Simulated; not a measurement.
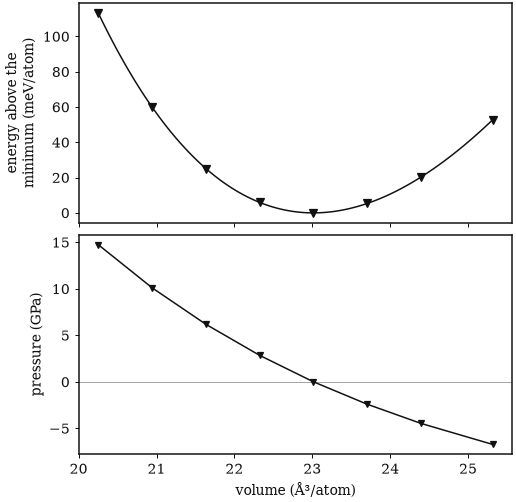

The plot gives the computed energy above the minimum and pressure against volume for YSe, space group Fm-3m (No. 225).

Cell as given: a = 4.023 Å, b = 4.023 Å, c = 4.023 Å, α = 60.00°, β = 60.00°, γ = 60.00°; 2 atoms.

Computed with an electronic-structure code: third-order Birch-Murnaghan fit to density functional energies at scaled volumes of the given relaxed cell, shape and atoms relaxed at each volume (as far as symmetry leaves them free); energies count from the fitted minimum; plane waves with PAW datasets, Γ-centred k mesh. Level: PBEsol, no spin polarisation.

- wave cutoff: 420 eV
- k mesh: 12×12×12
- occupations: Gaussian
- smearing width: 0.1 eV

The numbers behind the figure:

```tsv
volume (Å³/atom)	energy above the minimum (meV/atom)	pressure (GPa)
20.253	113.2	14.74
20.944	60.0	10.11
21.634	25.1	6.19
22.325	5.9	2.85
23.015	0.0	0.01
23.706	5.4	-2.40
24.396	20.3	-4.46
25.317	52.8	-6.72
```

Limits of the calculation: no spin polarisation, a magnetic state may lie lower.

Wall times with 2 atoms in the input, where recorded: PBEsol single point (7 runs), 3.1 to 3.5 s each; PBEsol cell relaxation, 20 s. They ran on one thread of Arm Neoverse V1. Each time covers all that its run computed. The hosts were shared, and the program was a development build.
